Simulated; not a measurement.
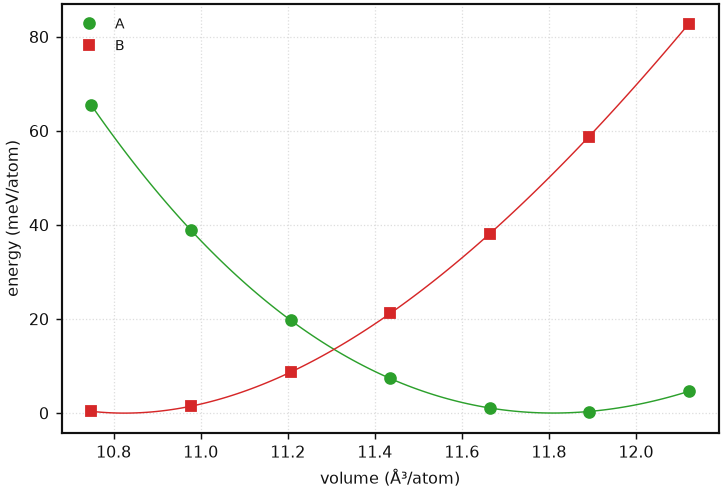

The figure compares two calculations of the energy against volume, each curve from its own zero. The first is for Fe, space group Fmmm (No. 69).

The cell holds 1 atom.

Calculation: plane-wave DFT, collinear spins; energies at scaled volumes of the given cell, shape and fractions fixed, counted from the fit's minimum, third-order Birch-Murnaghan fit. Level: PBEsol, collinear spin.

| setting | value |
| --- | --- |
| k mesh | 13×13×13 |
| occupations | Fermi–Dirac |
| smearing width | 0.05 eV |
| potentials | built-in PAW |
| wave cutoff | 420 eV |
| density cutoff | 1680 eV |

In the second, the level changes from PBEsol to r2SCAN. The second calculation uses wave cutoff 500.0 eV.

**Which of A and B is the second calculation, and what did the change do?**

A. The equilibrium volume rises from 10.82 to 11.81 Å³/atom (+9.1 %) and the bulk modulus falls from 226 to 188 GPa (−17 %).

For PBEsol, limits of the calculation: the atomic fractions, and in a volume scan the shape, are frozen while scaling, which makes layered, chain and framework solids too stiff.

For r2SCAN, limits of the calculation: state may lie high; the atomic fractions, and in a volume scan the shape, are frozen while scaling, which makes layered, chain and framework solids too stiff.

V0 and the bulk modulus come from third-order Birch–Murnaghan fits.

Wall time of the runs: PBEsol single point (7 runs), 4.7 to 5.6 s each; r2SCAN single point (7 runs), 12 to 14 s each; PBEsol equation of state, 36 s; r2SCAN equation of state, 90 s. They ran on 2 threads of Arm Neoverse V2. This isn't a like-for-like benchmark. The hosts were shared, and the program was a development build.
